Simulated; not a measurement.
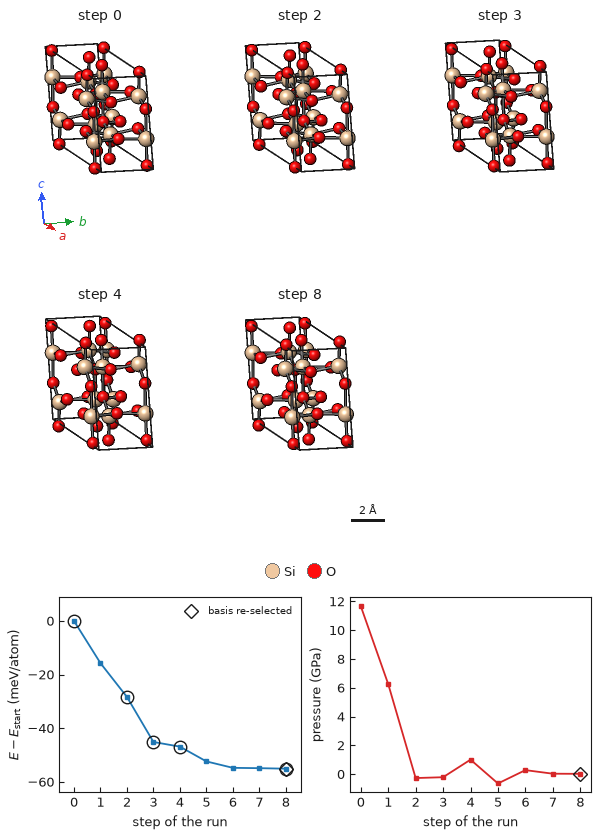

Frames of a relaxation of crystalline SiO2 (a generated structure, set up in C2/m) (coarse preliminary run), marked on the history of the run. The picture is a ball-and-stick view of the conventional cell (2 times the calculation's cell), seen slightly off an axis. Lengths and directions refer to the drawn axes.

Case: Ti → Si on all its sites, cell and atoms relaxed.

Theory: DFT r2SCAN, scalar-relativistic, plane waves, PAW. (plane-wave cutoff 500 eV; k-point mesh 6 × 6 × 4; occupations gaussian; smearing width 0.1 eV; no spin polarisation; cell and atoms relaxed; force threshold 0.05 eV/Å; at most 60 steps)

### Describe the path.

The energy falls by 55.1 meV per atom in 7 accepted moves (8 points after the start). Largest force component: 1.2 eV/Å at the start, 0.0092 eV/Å at the end. The pressure goes from 11.67 to 0.02 GPa. The SCF was repeated once at an unchanged geometry on a basis and grid sized afresh for the cell, which shifted the energy by 0.2 meV per atom at most. The largest moves relative to the cell, 0.33 Å, are those of O atoms. By element the largest moves are O 0.33 Å, Si 0.27 Å. The drawn cell changes as follows: a 10.939 → 10.502 Å (−4.0 %), b 3.358 → 3.451 Å (+2.8 %), c 5.852 → 6.188 Å (+5.7 %), β 107.0° → 105.5°; the volume changes by +5.1 %. Near-neighbour distances that change, for instance: O–Si 2.070 → 2.796 Å, Si–Si 2.987 → 3.599 Å, O–Si 1.895 → 1.803 Å, O–Si 1.671 → 1.731 Å. Bond angles that change, for instance: O–Si–O 161.1° → 137.3°, Si–O–Si 147.1° → 134.2°, O–Si–O 99.3° → 111.6°. The space group stays C2/m (No. 12). Cost: 2.2 min on 2 threads of Arm Neoverse V2 (shared host), peak memory 0.93 GiB. Energy changes below include the shifts from bases selected anew. From step 0 to 2: O atoms move most (0.05 Å), volume +3.8 %, energy −28.3 meV per atom. From step 2 to 3: O atoms move most (0.17 Å), volume +0.7 %, energy −16.8 meV per atom. From step 3 to 4: O atoms move most (0.21 Å), volume +0.9 %, energy −1.7 meV per atom. From step 4 to 8: O atoms move most (0.10 Å), volume −0.3 %, energy −8.2 meV per atom.

| step | E − E(0), meV/atom | largest force component, eV/Å | pressure, GPa | volume, Å³/atom | note |
| --- | --- | --- | --- | --- | --- |
| 0 | 0.00 | 1.2320 | 11.67 | 8.565 |  |
| 1 | -15.73 | 0.9023 | 6.26 | 8.700 |  |
| 2 | -28.34 | 0.3774 | -0.27 | 8.890 |  |
| 3 | -45.12 | 1.1987 | -0.21 | 8.951 |  |
| 4 | -46.86 | 0.8322 | 1.01 | 9.030 |  |
| 5 | -52.37 | 0.7051 | -0.64 | 9.027 |  |
| 6 | -54.76 | 0.1238 | 0.28 | 8.995 |  |
| 7 | -54.89 | 0.0093 | 0.03 | 9.006 |  |
| 8 | -55.08 | 0.0092 | 0.02 | 9.006 | same geometry, new basis |
